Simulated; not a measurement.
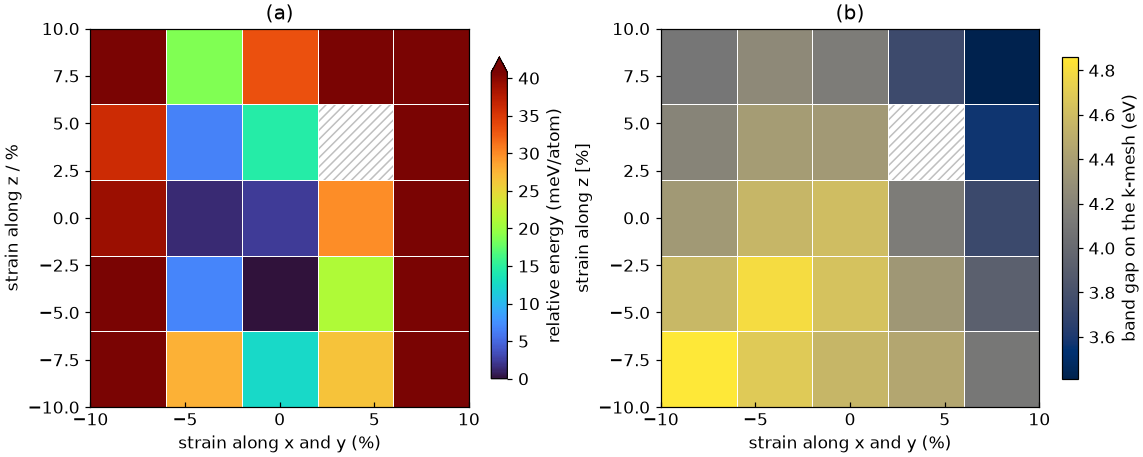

Li₃ClO (Pm-3m, No. 221; 5 atoms in the cell). The cell is strained homogeneously, by one strain along x and y and another along z, with fractional coordinates fixed (x, y and z along the cube axes). The first coordinate is: strain along x and y; the second: strain along z. The scan uses a 5 × 5 grid. At 1 point there is no value. Points are written as (first, second). All energies are given in meV/atom relative to the lowest grid point. The reference cell is the one listed in the database, not relaxed at this level. The calculation used an electronic-structure code, DFT PBEsol, scalar-relativistic, plane waves, PAW. Settings: cutoff 420 eV, k-mesh 6×6×6, gaussian smearing 0.05 eV, no spin polarisation.

Panel (a) is the energy and panel (b) the computed band gap on the k-mesh on the same grid.

Drawn: one coloured cell a grid point, one colour for all values above the top of the scale, hatched blanks where no value was computed.

**How does the band gap on the k-mesh vary over the map, and what is it at the lowest grid point?**

It runs from 3.41 eV at (8 %, 8 %) to 4.86 eV at (−8 %, −8 %). At the lowest grid point, (0 %, −4 %), it is 4.64 eV.

| strain along z ↓, strain along x and y → | −8 | −4 | 0 | 4 | 8 |
| --- | --- | --- | --- | --- | --- |
| 8 | 4.10 | 4.24 | 4.14 | 3.74 | 3.41 |
| 4 | 4.20 | 4.37 | 4.36 | – | 3.56 |
| 0 | 4.35 | 4.56 | 4.60 | 4.14 | 3.73 |
| −4 | 4.57 | 4.80 | 4.64 | 4.34 | 3.92 |
| −8 | 4.86 | 4.69 | 4.55 | 4.45 | 4.10 |
